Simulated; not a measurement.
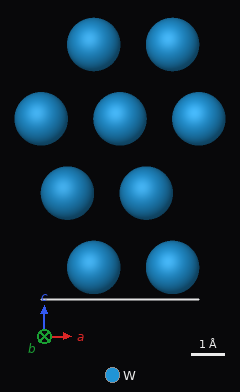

A slab of composition W (cut from the Fm-3m phase), before the constrained relaxation. The picture is a spheres-only view of the 2 × 3 repeat of the cell, outlined in the plane, without the vacuum, seen along the b axis.

Case: clean slab, lower half held. The slab is the (1 1 1) face of W. 2 atoms are held fixed.

These are results of DFT r2SCAN, scalar-relativistic, plane waves, PAW, not measurements.

The input:
```yaml
crystal:
  lattice:
    - [2.8405558791, 0.0, 0.0]
    - [-1.4202779396, 2.4599935522, 0.0]
    - [0.0, 0.0, 23.9579124897]
  atoms:
    - { symbol: W, position: [0.6666666667, 0.3333333333, 0.3547888408] }
    - { symbol: W, position: [0.3333333333, 0.6666666667, 0.4515962803] }
    - { symbol: W, position: [0.0, 0.0, 0.5484037197] }
    - { symbol: W, position: [0.6666666667, 0.3333333333, 0.6452111592] }
basis:
  ecutwfc: 500
kpoints:
  mp_grid: { grid: [12, 12, 1] }
hamiltonian:
  xc: r2scan
scf:
  occupations: { method: gaussian, width: 0.1 }
output:
  forces: true
  eigenvalues: true
  write_density: true
  write_potential: true
  elf: true
  volumetric_format: npy
relax:
  adjacent_minimum: "off"
  f_tol: 0.03
  max_steps: 70
  constraints: [{ sites: [0, 1] }]
efield:
  axis: 3
  dipole_correction: true
  ramp_width: 0.04
```

Launched with:
```bash
dft run input.yaml --threads 2 --pin off --max-ram 5120MiB --backend cpu --events-out ev --progress --plain --runs-dir out
```

Predict the outcome.

The largest move is that of W4, 0.040 Å along the normal (+c). The cell doesn't change. Among the contacts that change: W2–W3 2.841 → 2.860 Å, W3–W4 2.841 → 2.853 Å. Over 1 accepted move (2 points after the start) the energy falls by 3.2 meV per cell of the calculation. The largest force component left free by the constraints goes from 0.093 to 0.02 eV/Å. The line search rejected the trial step at point 1 of the run, counted from 0. The run took 13 s on 2 threads of AMD EPYC 9R45 96-Core Processor (Zen 5) (shared host), peak memory 0.92 GiB.
